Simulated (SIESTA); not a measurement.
**A series of single points on WSi2**

System: WSi2 (3 atoms in the cell).
Method: Kohn-Sham DFT of a periodic cell, LDA, PseudoDojo 0.4 standard, converted to PSML, no spin polarisation (SIESTA 5.4.2).

The 7 runs differ only in the geometry, by an even scaling of the cell at fixed fractional positions. The structure derives from an entry of the Crystallography Open Database.

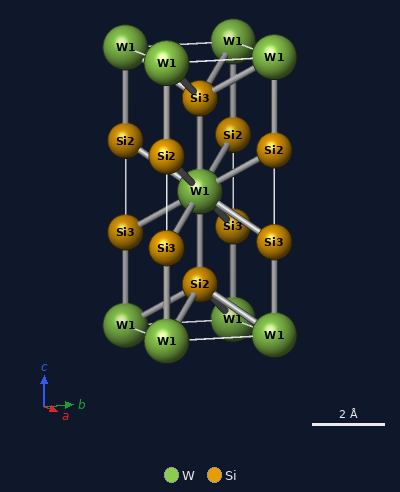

Figure 1. The structure of run 4 (ball-and-stick view of the cell 2 times as large as that of the calculation, set on its symmetry axes, seen slightly off an axis; atoms are numbered from 1 in the order of the input). An atom can appear more than once, as a periodic image.

**Input of run 4**
```
SystemName                      Si2W
SystemLabel                     Si2W
NumberOfSpecies                 2
NumberOfAtoms                   3
%block ChemicalSpeciesLabel
  1  74 W
  2  14 Si
%endblock ChemicalSpeciesLabel

LatticeConstant                 1.0 Ang
%block LatticeVectors
    -1.6069000000     1.6069000000     3.9149500000
     1.6069000000    -1.6069000000     3.9149500000
     1.6069000000     1.6069000000    -3.9149500000
%endblock LatticeVectors
AtomicCoordinatesFormat         Fractional
%block AtomicCoordinatesAndAtomicSpecies
     0.0000000000     0.0000000000     0.0000000000  1  W
     0.6653000000     0.6653000000     0.0000000000  2  Si
     0.3347000000     0.3347000000     0.0000000000  2  Si
%endblock AtomicCoordinatesAndAtomicSpecies

%block kgrid.MonkhorstPack
   12   0   0  0.0
    0  12   0  0.0
    0   0  12  0.0
%endblock kgrid.MonkhorstPack
XC.Functional                   LDA
XC.Authors                      PW92
PAO.BasisSize                   DZP
PAO.EnergyShift                 0.003 Ry
Mesh.Cutoff                     800 Ry
OccupationFunction              FD
ElectronicTemperature           0.05 eV
MaxSCFIterations                120
SCF.MustConverge                false
SCF.Mixer.Method                Pulay
SCF.Mixer.Weight                0.25
SCF.Mixer.History               8
SCF.DM.Tolerance                5.0e-05
SCF.H.Tolerance                 1.0e-03 eV
WriteForces                     true
Charge.Mulliken                 end
%block PAO.Basis
  W 5
  n=5 0 2
    3.045 0.000
  n=6 0 2
    7.565 0.000
  n=5 1 2
    3.655 0.000
  n=6 1 1
    7.565
  n=5 2 2
    6.615 0.000
%endblock PAO.Basis
```

Command:
```bash
siesta Si2W.fdf > Si2W.out 2>&1
```

Lattice vectors (Å) and fractional positions of run 4:
```
  -1.606900    1.606900    3.914950
   1.606900   -1.606900    3.914950
   1.606900    1.606900   -3.914950
W   0.000000  0.000000  0.000000
Si  0.665300  0.665300 -0.000000
Si  0.334700  0.334700  0.000000
```

Run 2 differs from it as follows:
```diff
-    -1.6069000000     1.6069000000     3.9149500000
-     1.6069000000    -1.6069000000     3.9149500000
-     1.6069000000     1.6069000000    -3.9149500000
+    -1.5851824729     1.5851824729     3.8620387842
+     1.5851824729    -1.5851824729     3.8620387842
+     1.5851824729     1.5851824729    -3.8620387842
```

**Results, with one run withheld**

```tsv
run	volume per atom (Å³)	free energy per atom, from the lowest run given (meV)	pressure (GPa)
1	12.670	15.54	10.17
2	12.939	?	?
3	13.209	0.00	−0.51
4	13.479	4.75	−5.02
5	13.748	16.69	−9.07
6	14.018	35.09	−12.71
7	14.287	59.27	−15.96
```

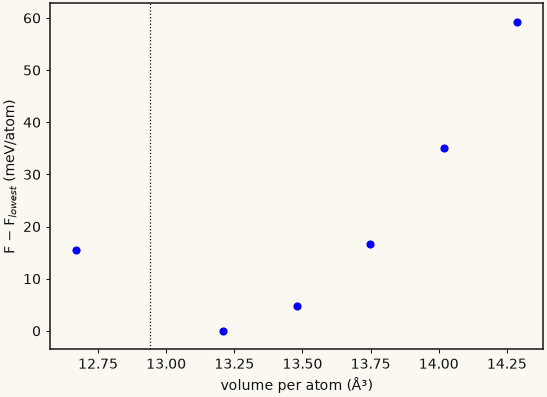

Figure 2. Free energy per atom of the runs given; the dotted line marks run 2.

Estimate the energy of run 2 from the others.

A cubic polynomial in V^(−2/3) (the Birch–Murnaghan form), fitted to the 6 runs given, misses them by at most 0.02 meV per atom. With x = V^(−2/3) − 0.17594 Å⁻², it reads F = 7.2502 − 4439.7 x + 6.7364e+05 x² + 6.0539e+05 x³ (meV per atom). At run 2 it gives 3.31 meV per atom, and the run itself gives 3.28. The slope of the fit gives a pressure −dF/dV of 4.53 GPa there, and the run prints 4.53 GPa. The fit has its minimum at 13.180 Å³ per atom, where V d²F/dV² gives 236 GPa. Cell shape and fractional positions are held, so this is the stiffness under even scaling; the relaxed bulk modulus wasn't computed.

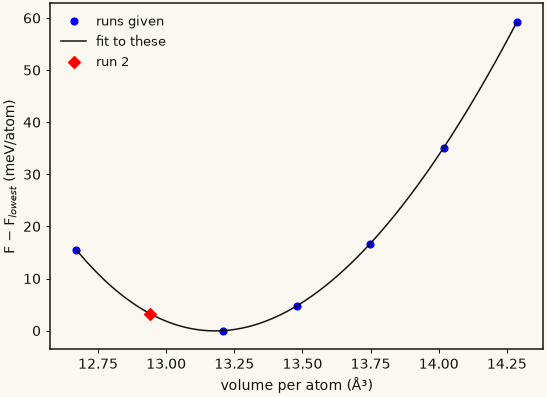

Figure 3. The fit and the withheld run.

**Some lines of the output (run 2)**
```
[...]
outcell: Cell volume (Ang**3)        :     38.8182
stepf: Fermi-Dirac step function
siesta: Etot    =     -2297.014860
siesta: FreeEng =     -2297.016805
        iscf     Eharris(eV)        E_KS(eV)     FreeEng(eV)     dDmax    Ef(eV) dHmax(eV)
siesta: E_KS(eV) =            -2298.6649
siesta: E_KS - E_eggbox =     -2298.6649
siesta: Etot    =     -2298.664884
siesta: FreeEng =     -2298.666775
siesta:         Fermi =      -5.695344
siesta: Cell volume =         38.818178 Ang**3
    Orbital volume contribution        =           3.414448 eV
```

Notes: Points of doubt noted for this run: mulliken charges of long orbitals. Spin–orbit coupling is left out, which matters for W. With a small basis of atomic orbitals these values can differ much from converged plane-wave results.

Timing: 6 of the runs behind this (LDA single point; inputs of 3 atoms) needed 2.3 to 2.9 min of wall time each (median 2.7 min), on one thread of Intel Xeon 6975P-C (Granite Rapids). Launch command of the longest: `siesta < Si2W.fdf > Si2W.out 2>&1`. The hosts were shared with other jobs.
